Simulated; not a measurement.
System: PtSe₂ (slab), 6 atoms in the cell, bilayer, upper layer turned by 180 degrees and shifted by (0, 0). Starting structure of the relaxation:

```cif
data_structure
_symmetry_space_group_name_H-M 'P 1'
_symmetry_Int_Tables_number 1
_cell_length_a 3.7069
_cell_length_b 3.7069
_cell_length_c 43.1977
_cell_angle_alpha 90.000
_cell_angle_beta 90.000
_cell_angle_gamma 120.000
_cell_volume 514.05
loop_
_atom_site_label
_atom_site_type_symbol
_atom_site_fract_x
_atom_site_fract_y
_atom_site_fract_z
_atom_site_occupancy
Se1 Se 0.66667 0.33333 0.40047 1
Pt1 Pt 0.00000 0.00000 0.43114 1
Se2 Se 0.33333 0.66667 0.46180 1
Se3 Se 0.33333 0.66667 0.53820 1
Pt2 Pt 0.00000 0.00000 0.56886 1
Se4 Se 0.66667 0.33333 0.59953 1
```

Level of theory: DFT PBE+D3(BJ), scalar-relativistic, plane waves, PAW, no spin polarisation, 12×12×1 k mesh, 420 eV cutoff.

What does the calculation give for the electronic structure? The path is Γ–M–K–Γ.

A semiconductor. The gap along this path is 0.91 eV and indirect, from the valence-band top between K and Γ to the conduction-band bottom between Γ and M; the smallest direct gap is 1.12 eV, between Γ and M. The top valence band spans 1.5 eV and the lowest conduction band 1.7 eV. The direct gaps are 2.38 eV at K, 2.89 eV at Γ and 3.40 eV at M.

Spin-orbit coupling is left out, which matters for Pt.

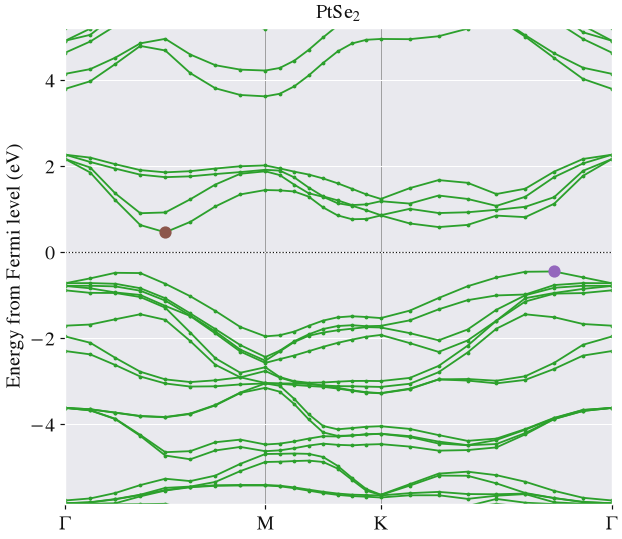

Band structure. Energies are counted from the Fermi level.

Time and hardware: the PBE+D3(BJ) relaxation behind this (6 atoms in its input) took 7.3 min of wall time on 2 threads of Arm Neoverse N1, with a peak memory of 1.1 GiB. Command: `dft run input.yaml --threads 2 --pin off --max-ram 5120MiB --backend cpu --events-out ev --progress --plain --runs-dir out`. The host was shared, and the program was a development build.
